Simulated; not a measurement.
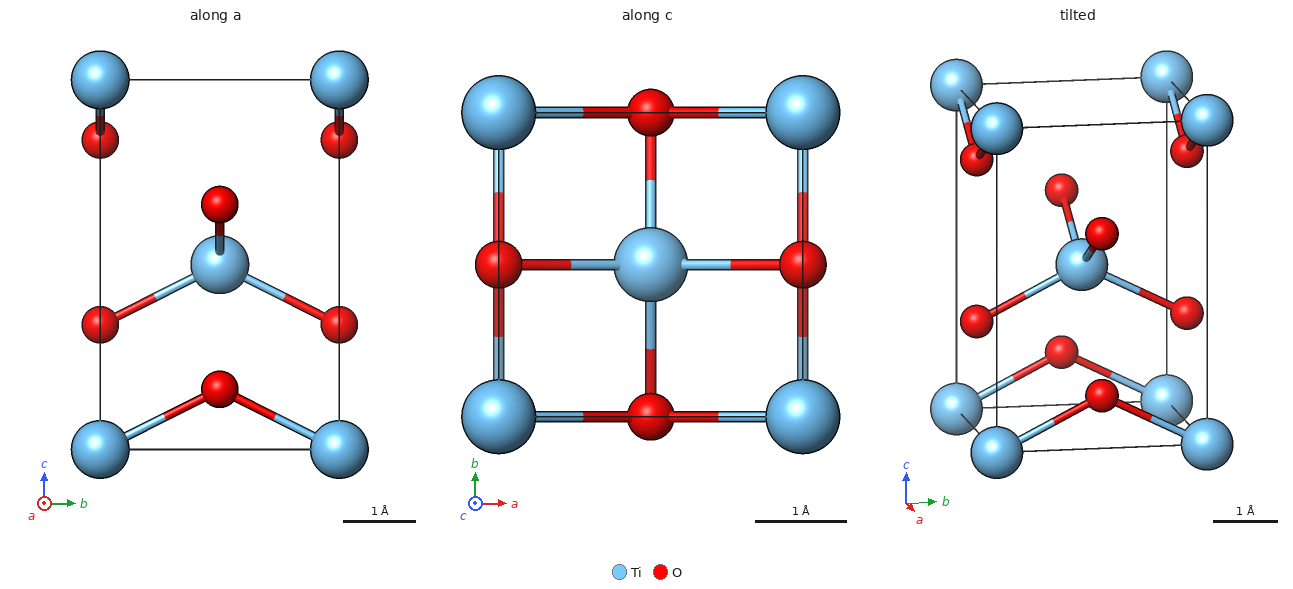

Ball-and-stick drawing of the structure, looking along the a axis, along the c axis and slightly off an axis. The conventional unit cell is outlined; an atom on or near a face, edge or corner is repeated at each equivalent position.

What does the picture show?

- It has the composition TiO2.
- The atoms follow space group P4_2/nmc (No. 137); the Bravais lattice is primitive tetragonal.
- In the cell are 2 Ti, 4 O, which makes 2 formula units.
- Within bonding distance, the neighbour counts come to Ti 4 and O 2. Some metal-metal contacts may not be counted.

Origin of the cell: a structure listed in the Materials Project, with elements exchanged, so it need not be a known form of the compound. Earlier steps of the study, as a rule a relaxation of our own, may have changed the cell and positions, so they can lie some per cent off the listed ones. It was the input of a calculation with the program.

The run behind this (6 atoms in its input, 2 SCF iterations) took 12 s on one thread of Intel Xeon 6975P-C (Granite Rapids), with a peak memory of 0.54 GiB. The host was shared, and the program was a development build.
